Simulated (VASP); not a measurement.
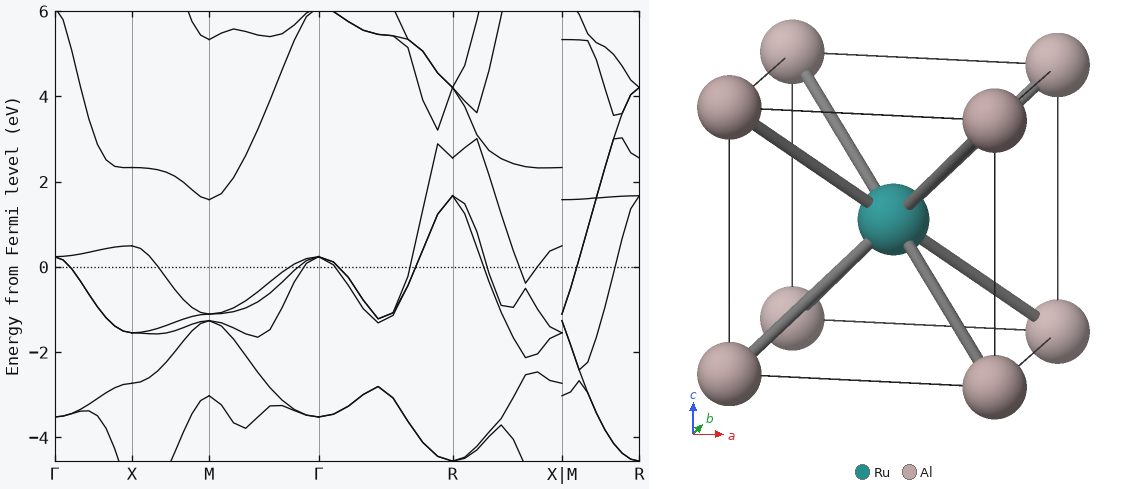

Band structure, beside the structure. Energies are counted from the Fermi level.

System: CsCl-type RuAl, space group Pm-3m, 2 atoms in the cell.

```xyz
2
Lattice="2.9916 0.0000 0.0000 0.0000 2.9916 0.0000 0.0000 0.0000 2.9916" Properties=species:S:1:pos:R:3 pbc="T T T"
Ru    1.4958    1.4958    1.4958
Al    0.0000    0.0000    0.0000
```

Computed with VASP 6.6.1: LDA, VASP PAW LDA potentials, release 64 (Ru_pv, Al), no spin polarisation, no spin-orbit coupling, 9×9×9 k mesh, 520 eV cutoff, Fermi-Dirac smearing of 0.05 eV.

Does this material conduct, going by its bands?

A metal: bands cross the Fermi level along this path.

Which levels at X lie nearest to the Fermi level?

At X the nearest levels lie 1.55 eV below and 0.49 eV above the Fermi level.

The cell is at −8 GPa in this functional. Bands are joined in order of energy, so crossings between the computed points show as kinks or gaps.

The LDA band structure behind this (2 atoms in its input) needed 48 s on one MPI rank of AMD EPYC 7R43 (Zen 3). Command: `mpirun -np 1 vasp_std > vasp.out`. The host was shared with other jobs, which can slow a run.
